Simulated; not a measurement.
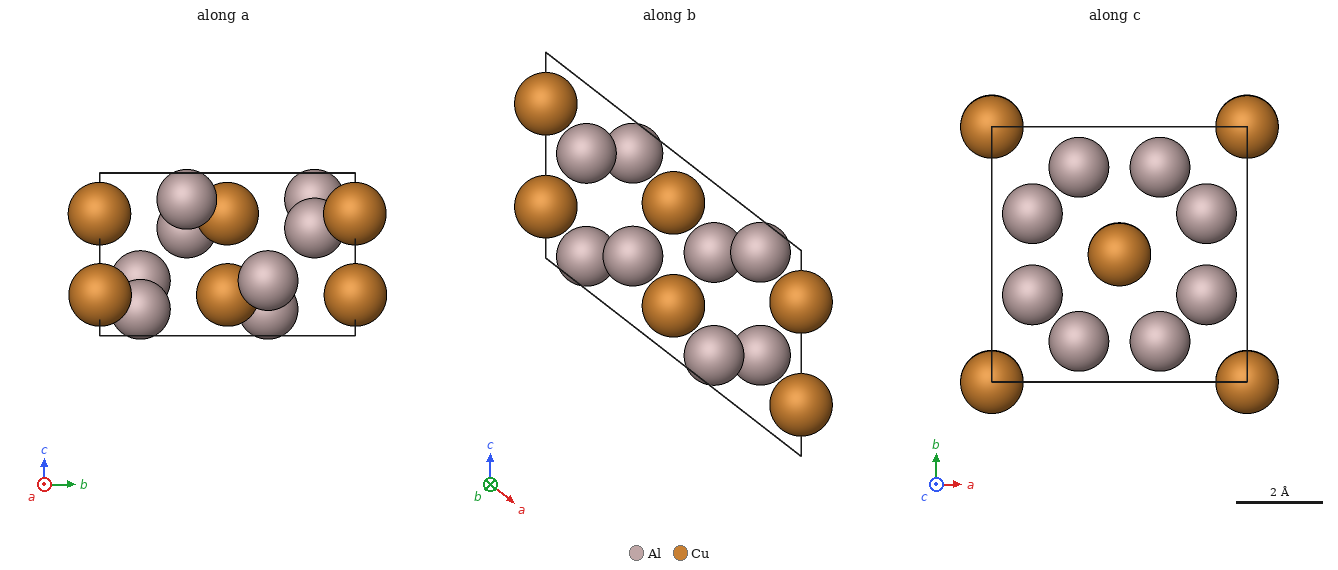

Spheres-only representation of a periodic structure, projected along the a axis, along the b axis and along the c axis. Lines trace the edges of the conventional unit cell.

Size of the cell: a = 7.584 Å, b = 5.992 Å, c = 4.831 Å, α = 90.00°, β = 127.83°, γ = 90.00°.

The composition is Al₂Cu.

Q: Give the crystal system and centring.

A: Base-centred monoclinic.

Q: What space-group symmetry does the structure have?

A: C2/c (No. 15), with Al on 8f and Cu on 4e.

The model was built from a structure listed in the Materials Project. The cell was then strained or its atoms displaced on purpose. The atoms were relaxed in a fixed cell with DFT PBEsol, scalar-relativistic, plane waves, PAW.

Timing: a run of the PBEsol relaxation behind this (12 atoms in its input) took 2.5 min (wall time) on one thread of Arm Neoverse V1, with a peak memory of 0.94 GiB. The host was shared, and the program was a development build.
